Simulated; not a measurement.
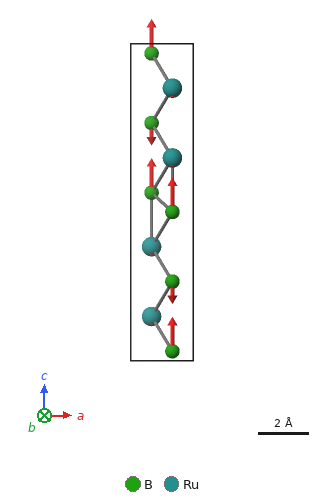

One vibrational mode of crystalline B₃Ru₂ at the zone centre. The red arrows are the displacements of the atoms (eigenvector over the root of the mass), of arbitrary overall length and sign. A ball-and-stick model of the cell of the calculation, seen along the b axis.

Theory: DFT PBE, scalar-relativistic, plane waves, PAW. (plane-wave cutoff 420 eV; k-point mesh 12 × 12 × 4; occupations fermi dirac; smearing width 0.15 eV; no spin polarisation)

The frequencies depend somewhat on the k-mesh and the smearing.

What mode is this, and where does it lie in the spectrum?

Answer. This is the A₂u mode at 84.5 meV, optical level 15 of 17, counted from below (close levels taken together), infrared-active by symmetry. The B (4f) sublattice moves against the B (2d) and Ru sublattices, along c; the kinetic energy is shared as B 96 %, Ru 4 %. In this calculation the crystal has no gap, so free carriers would screen its infrared response.

Timing: the PBE phonon run behind this took 12 min (wall time) on one thread of Intel Xeon 6975P-C (Granite Rapids), with a peak memory of 2.1 GiB. The host was shared, and the program was a development build.
